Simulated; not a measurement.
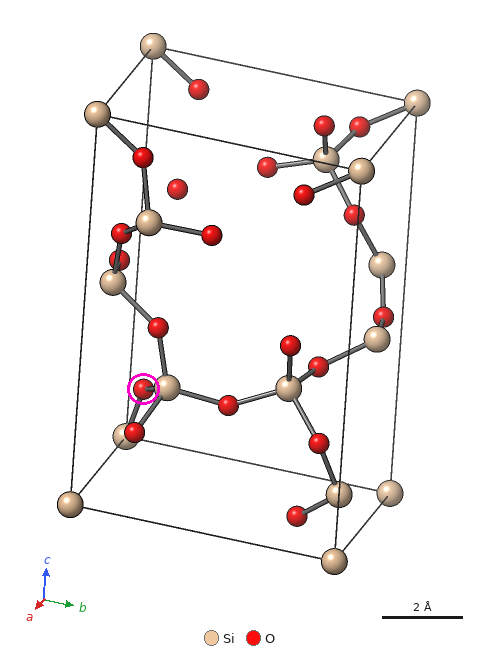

Ball-and-stick drawing of the structure, looking slightly off an axis. Atoms at the boundary of the cell (the run's own, in a reduced setting) (the box) are drawn once for each face, edge or corner they touch.

Size of the cell: a = 6.93 Å, b = 6.93 Å, c = 9.86 Å, α = 96.86°, β = 110.11°, γ = 109.96°.

The composition is Si8O15.

What extended units do the bonds make?

The bonds build a three-dimensional framework.

Look at the ringed atom: what is it and what does it bond to?

It is an oxygen atom, bonded to two Si in a bent arrangement at about 1.6 to 1.7 Å.

It derives from a structure as deposited in the Crystallography Open Database, repeated into a supercell with a point defect put in. The atoms were relaxed in a fixed cell with the program, DFT, PBE, plane-wave PAW, scalar-relativistic.

Cost: the run behind this (23 atoms in its input) took 89 s on 4 threads of Intel Xeon Platinum 8488C (Sapphire Rapids), with a peak memory of 1.7 GiB. The host was shared, so the time is rough. The program was a development build.
